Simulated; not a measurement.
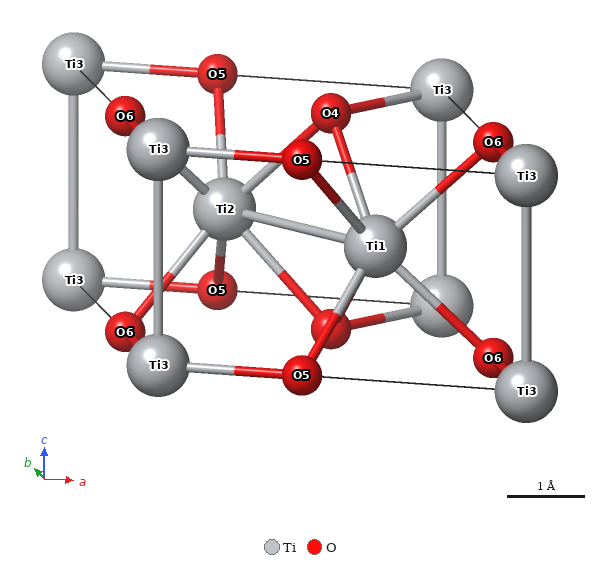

Figure 1. The input geometry (ball-and-stick view of the cell of the calculation, seen slightly off an axis; atoms are numbered from 1 in the order of the input).

## Run report: TiO, band-structure calculation

System: TiO (P-62m, 6 atoms in the cell).
Method: DFT PBE+U, scalar-relativistic, plane waves, PAW, Ueff = 4 eV on Ti d, no spin polarisation.

The structure derives from a Materials Project entry. Figures and captions count atoms from 1; the log counts them from 0 in places.

**The program's output**
```
Ti: projections on atomic orbitals take those of the free atom [Ne] 3s2 3p6 3d2 4s2, of charge +0.00 (hamiltonian.pseudopotentials.projection_atoms); the dataset's partial waves leave at most 4.1e-7 of an orbital's norm unspanned inside its sphere
O: projections on atomic orbitals take those of the free atom [He] 2s2 2p4, of charge +0.00 (hamiltonian.pseudopotentials.projection_atoms); the dataset's partial waves leave at most 1.9e-8 of an orbital's norm unspanned inside its sphere
scf.n_extra_bands = 15 over 27 filled bands (N_el = 54.0): the run solves 42 bands
Engine: dft, x86_64-unknown-linux-gnu
Pseudopotentials: kind: paw
Pseudopotential: Ti, paw, valence charge 12, recommended cutoff 420 eV (normal), Ti.paw
Pseudopotential: O, paw, valence charge 6, recommended cutoff 420 eV (normal), O.paw
Functional definition: PBE
  parameter kappa = 0.804
  parameter beta = 0.06672455060314922
  exchange = pbe_x(kappa = kappa, mu = beta*pi^2/3)
  correlation = pbe_c(beta = beta)
Crystal: 6 atoms, lattice volume = 64.650 Å³
Basis set: ecut = 420 eV, 1263 PW (Γ), exchange–correlation on 72×72×40 points (8 copies of the dense FFT grid, shifted against one another)
Bands: 42, of which v1, the nominal top of the filled ones, is band 27 counted from 1 (26 counted from 0)
Symmetry: 12 space group operations
Space group: P-62m (ITA 189), of the structure as read, at distance tolerance 4.0e-5 Å
k-points: 133 of 1728 (time reversal used)
Non-local potential: Ti, projectors of the file, l = 0: 3, l = 1: 2, l = 2: 3, l = 3: 1
Non-local potential: O, projectors of the file, l = 0: 2, l = 1: 2, l = 2: 1
PAW form: soft (Blöchl's): semilocal exchange-correlation on the pseudo side does not see the compensation charge
PAW one-centre angular grid: Ti, 590 points (default); XC on 64 Gauss nodes
PAW one-centre angular grid: O, 110 points (default); XC on 64 Gauss nodes
Initial density: superposition of atomic densities (chi_scale 0.1, normalization cell, long waves of neutral atoms under a Hubbard term (reshape's long-wave potential 0.02 eV rms, cloud 2.26 Å wide))
Initial wavefunctions: pseudopotential atomic-orbital guess
Functional: x = pbe(κ = 0.804, μ = 0.2195149727645171), c = pbe(β = 0.06672455060314922)
SCF iter   1: F=—  HF=-9197.529784 eV  |F-HF|=—  |Δ(HF+E_count)|=         —  Δρ=8.06e-2  dr2=7.53e0  ethr=3.10e-3  ⟨swp⟩=5.6  Hψ=18891  notcnv=0
preconditioner: auto → Kerker (q_TF=auto, 2.648 Å⁻¹)  [metal: Δε(μ)=0.038 eV  Ē_g=10.787 eV  σ=0.100 eV  W_gap=0.21  n_scr=26 (ndim 8)  ℏωp=25.3 eV  f_vac=0.000  D(μ)=0.79/eV (n_scr^D=6)]
SCF iter   2: F=—  HF=-9197.644059 eV  |F-HF|=—  |Δ(HF+E_count)|=   1.14e-1  Δρ=5.48e-2  dr2=2.00e0  ethr=3.10e-3  ⟨swp⟩=2.0  Hψ=10126  notcnv=0  defer=913
SCF iter   3: F=—  HF=-9197.633146 eV  |F-HF|=—  |Δ(HF+E_count)|=   1.09e-2  Δρ=2.21e-2  dr2=2.79e-1  ethr=3.10e-3  ⟨swp⟩=2.5  Hψ=7740  notcnv=0  defer=928
SCF iter   4: F=—  HF=-9197.795455 eV  |F-HF|=—  |Δ(HF+E_count)|=   1.62e-1  Δρ=1.35e-2  dr2=1.06e-1  ethr=5.17e-4  ⟨swp⟩=2.4  Hψ=8404  notcnv=0  defer=941
SCF iter   5: F=—  HF=-9197.787210 eV  |F-HF|=—  |Δ(HF+E_count)|=   8.24e-3  Δρ=4.79e-3  dr2=1.01e-2  ethr=1.96e-4  ⟨swp⟩=2.4  Hψ=8758  notcnv=0  defer=946
SCF iter   6: F=—  HF=-9197.792275 eV  |F-HF|=—  |Δ(HF+E_count)|=   5.06e-3  Δρ=2.19e-3  dr2=3.70e-3  ethr=1.87e-5  ⟨swp⟩=2.0  Hψ=9150  notcnv=0  defer=945
SCF iter   7: F=—  HF=-9197.791810 eV  |F-HF|=—  |Δ(HF+E_count)|=   4.65e-4  Δρ=5.74e-4  dr2=2.29e-4  ethr=6.84e-6  ⟨swp⟩=2.0  Hψ=6773  notcnv=0  defer=945
SCF iter   8: F=—  HF=-9197.791790 eV  |F-HF|=—  |Δ(HF+E_count)|=   2.00e-5  Δρ=1.84e-4  dr2=1.82e-5  ethr=4.24e-7  ⟨swp⟩=2.0  Hψ=6184  notcnv=0  defer=945
SCF iter   9: F=—  HF=-9197.791804 eV  |F-HF|=—  |Δ(HF+E_count)|=   1.35e-5  Δρ=6.16e-5  dr2=2.92e-6  ethr=3.36e-8  ⟨swp⟩=2.3  Hψ=9097  notcnv=0  defer=946
SCF iter  10: F=—  HF=-9197.791804 eV  |F-HF|=—  |Δ(HF+E_count)|=   2.16e-7  Δρ=2.04e-5  dr2=3.26e-7  ethr=5.41e-9  ⟨swp⟩=2.2  Hψ=6323  notcnv=0  defer=946
SCF iter  11: F=-9197.791804 eV  HF=-9197.791804 eV  |F-HF|=2.85e-8  |Δ(HF+E_count)|=   2.39e-8  Δρ=6.47e-6  dr2=3.94e-8  ethr=1.85e-10  ⟨swp⟩=12.4  Hψ=29627  notcnv=0
SCF 1 converged in 11 iterations: F = -9197.791804 eV  dr2 = 3.94e-8
  greatest PAW one-centre occupation: 0.999 electrons in one spin orbital (limit 2), on the Ti atom at site 2 (counted from 0), in its partial waves of l = 0
```

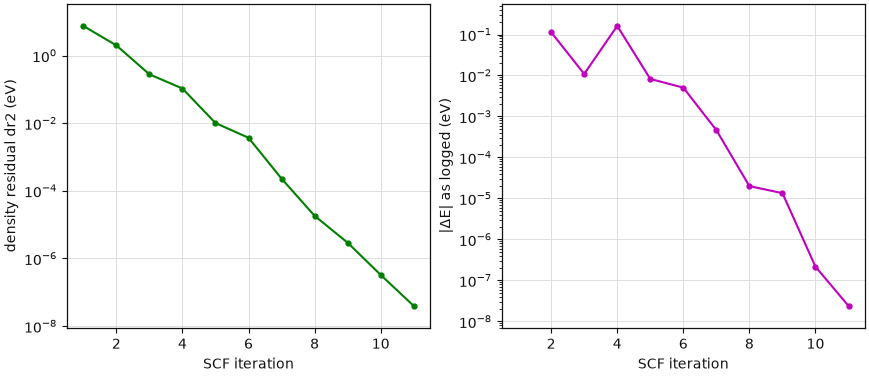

Figure 2. Convergence of the self-consistent field: density residual dr2 and size of the energy change against the SCF iteration. The residual falls at every step.

```
NSCF: frozen V_eff on 129 k-points
NSCF: frozen V_eff on 370 k-points
SCF converged after 11 iterations
Free energy (F): -9197.791804 eV
Harris-Foulkes:  -9197.791804 eV  (|F-HF|=2.85e-8)
Internal energy: -9197.787770 eV  (E = F + TS)
E sigma→0 (E₀):  -9197.789787 eV
Entropy (-TS):   -0.004034 eV (-0.672 meV/atom)
Fermi energy:    15.592538 eV
--- Per-component energies (eV) ---
  E_band       = -398.740643
  E_kinetic    = 1347.672998
  E_local      = -3096.161176  (includes V_loc(G=0)·N_el)
  E_nonlocal   = 164.097104
  E_hartree    = 1224.254330
  E_xc         = -516.974291
  E_vxc        = -652.894070  (∫ρ·V_xc dr)
  E_hubbard    = 11.109610  (on-site DFT+U / exact-exchange correction)
  E_vhub       = 6.173074  (the Hubbard potential's part of the band-sum identity)
  E_paw        = -3615.183336  (= ΣΔE_a)
  E_vpaw       = -616.146540  (= ΣTr[D̂ρ^β])
  E_aug_tail   = 0.007656  (compensation charges beyond the density's cutoff)
  E_ewald      = -4716.610664
  E_smearing   = -0.004034  (= −TS)
  E_closure    = 0.000000  (closes the sum)
  Σ components = -9197.791804   (vs F -9197.791804, Δ=0.00e0)
--- Forces (eV/Å), atoms counted from 1 ---
  atom   1  Ti    -0.00000000    -0.00000000     0.00000000
  atom   2  Ti    -0.00000000     0.00000000     0.00000000
  atom   3  Ti     0.00000000     0.00000000    -0.00000000
  atom   4  O     -0.00123034    -0.00213101     0.00000000
  atom   5  O      0.00246067     0.00000000     0.00000000
  atom   6  O     -0.00123034     0.00213101     0.00000000
  max |Σ_I F_I| component: 1.27e-16 eV/Å
--- Stress (GPa, compression-positive) ---
        0.033136      -0.000000      -0.000000
       -0.000000       0.033136       0.000000
       -0.000000       0.000000       0.010929
  P = ⅓ Tr σ = 0.0257 GPa (0.257 kbar)
--- Band table (eV; the first three rows and the last of 133) ---
  k-point 0: bands = ["-43.3139", "-43.2475", "-43.0995", "-19.7560", "-19.7560", "-19.6077", "-19.6077", "-19.3859", "-19.3859", "-19.3516", "-19.2787", "-18.8879", "-6.2150", "-4.7648", "-4.7648", "6.6231", "8.1667", "8.1667", "9.0717", "9.3945", "9.3945", "9.9342", "9.9342", "10.1820", "12.0026", "14.4900", "15.1249", "15.1249", "16.3446", "16.5064", "16.5064", "16.5925", "16.5925", "17.0062", "17.7736", "17.7736", "18.2934", "18.2934", "19.4295", "19.4295", "23.2486", "23.2486"]
  k-point 1: bands = ["-43.3106", "-43.2447", "-43.0974", "-19.7484", "-19.7484", "-19.6025", "-19.6025", "-19.3860", "-19.3860", "-19.3857", "-19.3057", "-18.9106", "-6.1526", "-4.7661", "-4.7661", "6.7335", "8.1490", "8.1490", "9.1130", "9.3014", "9.3014", "9.7719", "9.9238", "9.9238", "12.4034", "14.6385", "15.0558", "15.0558", "16.3953", "16.5160", "16.5160", "16.6798", "16.6798", "17.1294", "17.7624", "17.7624", "18.2776", "18.2776", "19.3379", "19.3379", "23.3313", "23.3313"]
  k-point 2: bands = ["-43.3016", "-43.2372", "-43.0915", "-19.7276", "-19.7276", "-19.5882", "-19.5882", "-19.4779", "-19.3869", "-19.3869", "-19.3788", "-18.9724", "-5.9803", "-4.7708", "-4.7708", "7.0401", "8.0891", "8.0891", "8.8889", "9.0687", "9.0687", "9.3274", "9.9021", "9.9021", "13.1995", "14.8834", "14.8834", "15.0659", "16.5386", "16.6023", "16.6023", "16.7545", "16.7545", "17.4621", "17.7762", "17.7762", "18.2850", "18.2850", "19.1168", "19.1168", "23.5181", "23.5181"]
  k-point 132: bands = ["-43.2318", "-43.2318", "-43.0597", "-19.7922", "-19.7922", "-19.6846", "-19.5228", "-19.5228", "-19.4849", "-19.4849", "-19.3738", "-19.2062", "-4.9886", "-4.8906", "-4.8906", "7.4599", "7.4599", "7.9709", "7.9709", "8.0647", "8.3022", "9.2020", "10.0602", "10.0602", "14.3260", "14.4684", "14.4684", "16.6576", "16.6576", "17.1512", "17.3915", "17.3915", "17.4844", "17.4844", "17.5950", "18.5344", "18.9235", "18.9235", "19.2347", "19.5693", "22.9530", "22.9530"]
Occupation matrices written to [file]
--- Löwdin populations: 6 sites ---
  site symbol       q [e]
     0     Ti     11.1079
     1     Ti     11.1079
     2     Ti     11.2633
     3      O      6.7302
     4      O      6.7302
     5      O      6.7302
  spilling = 0.006120 (of n_electrons = 54.000000)
--- Bader charges: 6 sites ---
  site symbol  charge [e]  shift [e]
     0     Ti      1.5033     0.0002
     1     Ti      1.5032     0.0002
     2     Ti      1.2182     0.0016
     3      O     -1.4082     0.0004
     4      O     -1.4083     0.0004
     5      O     -1.4082     0.0004
  estimated error of the sums over rays = 9.2e-4 e
```

**File bader_charges.tsv**
```
# site	symbol	x_ang	y_ang	z_ang	partial_charge_e	electrons	volume_ang3	relative_density_drop	shared_charge_e	partial_wave_shift_e
# quadrature_error_electrons = 9.2e-4
0	Ti	2.5323	1.4620	1.4552	1.50326	20.49674	10.32	-	1.50326	0.00024
1	Ti	0.0000	2.9240	1.4552	1.50324	20.49676	10.32	-	1.50324	0.00024
2	Ti	0.0000	0.0000	0.0000	1.21823	20.78177	12.54	-	1.21823	0.00159
3	O	1.5430	2.6726	0.0000	-1.40823	9.40823	10.49	-	-1.40823	0.00037
4	O	1.9785	0.0000	0.0000	-1.40826	9.40826	10.49	-	-1.40826	0.00037
5	O	-0.9892	1.7134	0.0000	-1.40825	9.40825	10.49	-	-1.40825	0.00037
```

**File populations.tsv**
```
# site	symbol	l	j	q
# orbitals = lowdin
# n_electrons = 54.000000
# spilling = 0.006120
# projection_atom_Ti: [Ne] 3s2 3p6 3d2 4s2
# projection_atom_O: [He] 2s2 2p4
0	Ti	0_3S	-	1.926076
0	Ti	0_4S	-	0.508067
0	Ti	1_3P	-	5.990352
0	Ti	2_3D	-	2.683376
1	Ti	0_3S	-	1.926076
1	Ti	0_4S	-	0.508067
1	Ti	1_3P	-	5.990352
1	Ti	2_3D	-	2.683376
2	Ti	0_3S	-	1.934012
2	Ti	0_4S	-	0.644480
2	Ti	1_3P	-	5.988916
2	Ti	2_3D	-	2.695918
3	O	0_2S	-	1.734904
3	O	1_2P	-	4.995250
4	O	0_2S	-	1.734904
4	O	1_2P	-	4.995250
5	O	0_2S	-	1.734904
5	O	1_2P	-	4.995250
```

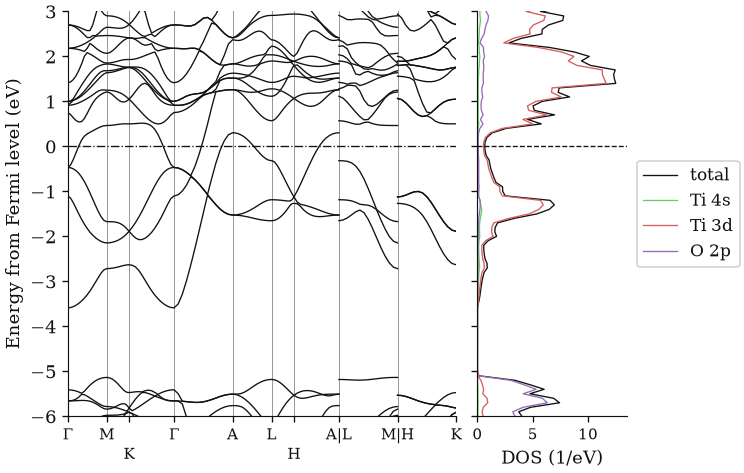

Figure 3. Band structure along Γ–M–K–Γ–A–L–H–A|L–M|H–K and density of states (projected on Löwdin-orthogonalised atomic shells), with energies from the Fermi level. Bands cross the Fermi level: a metal at this level of theory.

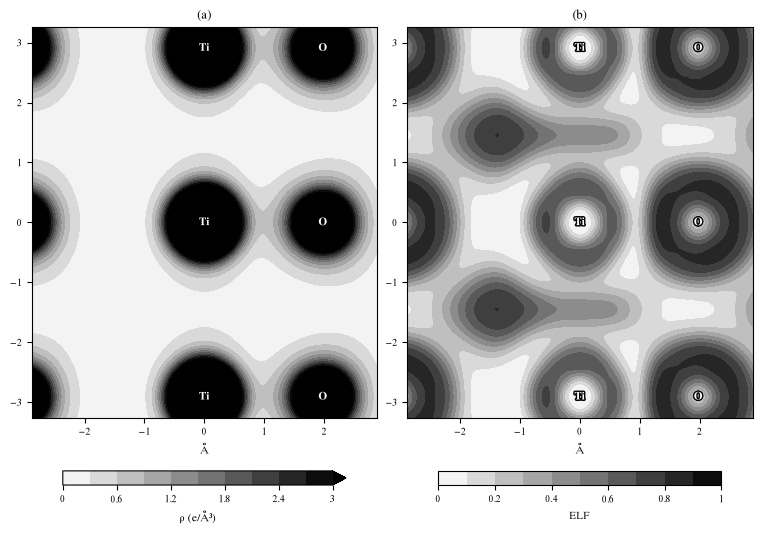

Figure 4. (a) valence electron density; (b) ELF on the (100) plane of the conventional cell. The section cuts through Ti and O sites. Ti–O (1.98 Å): ρ at the midpoint is about 0.66 e/Å³; the ELF is about 0.20 at the midpoint; no shared pair; the contact is polar. Ti–Ti (2.91 Å): ρ is about 0.23 e/Å³ halfway; the ELF is about 0.45 at the midpoint (no localised pair between them). Away from the nuclei the density in this plane falls to 0.08 e/Å³ at its lowest.  The strong features right at Ti lie inside the PAW spheres (semicore, d or f shells) and say nothing about bonding. The plotted fields are those of the smooth pseudo-waves, so they aren't physical inside the PAW spheres.

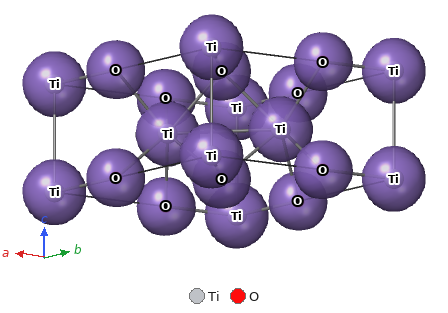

Figure 5. Isosurface of the valence electron density at 1 e/Å³ (purple), seen at an oblique angle. Sticks mark near contacts. The outline is the cell set on symmetry axes. At this value the density breaks into separate islands; it holds about 70 % of the electrons treated as valence (semicore included). It is pinched off along the Ti–O (1.98 Å), Ti–Ti (2.91 Å) and Ti–O (2.14 Å) contacts. On the grid the lowest density along these lines, outside the cores, is 0.66 e/Å³ (Ti–O, 1.98 Å), 0.19 e/Å³ (Ti–Ti, 2.91 Å) and 0.42 e/Å³ (Ti–O, 2.14 Å).

The run was set up as follows.

**Input**
```yaml
crystal:
  lattice:
    - [5.0645040509, 0.0, 0.0]
    - [-2.5322520255, 4.3859891657, 0.0]
    - [0.0, 0.0, 2.9104622362]
  atoms:
    - { symbol: Ti, position: [0.6666666667, 0.3333333333, 0.5] }
    - { symbol: Ti, position: [0.3333333333, 0.6666666667, 0.5] }
    - { symbol: Ti, position: [0.0, 0.0, 0.0] }
    - { symbol: O, position: [0.6093461022, 0.6093461022, 0.0] }
    - { symbol: O, position: [0.3906538978, 0.0, 0.0] }
    - { symbol: O, position: [0.0, 0.3906538978, 0.0] }
basis:
  ecutwfc: 420
kpoints:
  mp_grid: { grid: [12, 12, 12] }
  band_path:
    path:
      - [[0.0, 0.0, 0.0], [0.5, 0.0, 0.0], [0.33333333, 0.33333333, 0.0], [0.0, 0.0, 0.0], [0.0, 0.0, 0.5], [0.5, 0.0, 0.5], [0.33333333, 0.33333333, 0.5], [0.0, 0.0, 0.5]]
      - [[0.5, 0.0, 0.5], [0.5, 0.0, 0.0]]
      - [[0.33333333, 0.33333333, 0.5], [0.33333333, 0.33333333, 0.0]]
    npoints: 14
hamiltonian:
  xc: pbe
  hubbard: { sites: [{ species: Ti, l: d, u_eff: 4.0 }] }
scf:
  occupations: { method: gaussian, width: 0.1 }
  n_extra_bands: 15
output:
  forces: true
  stress: true
  eigenvalues: true
  populations: true
  dos: { projected: true, de: 0.02, nscf_kmesh: { grid: [18, 18, 18] } }
  bader: true
  write_density: true
  write_potential: true
  elf: true
  volumetric_format: npy
```

Run as:
```bash
dft run input.yaml --threads 1 --pin off --max-ram 2560MiB --backend cpu --events-out ev --progress --plain --runs-dir out
```

**Results in brief**

- outcome: converged
- space group (tolerance 0.01 Å): P-62m (189)
- electrons treated: 54
- free energy: −9197.7918 eV
- Fermi energy: 15.593 eV
- gap on the k-point mesh: none (metallic)
- pressure: 0.03 GPa
- largest force (length of the vector): 0.002 eV/Å
- hardware: 1 thread of Intel Xeon (Sapphire Rapids), 64 GiB of memory available, shared host
- wall time: 2.2 min
- peak memory: 1.2 GiB
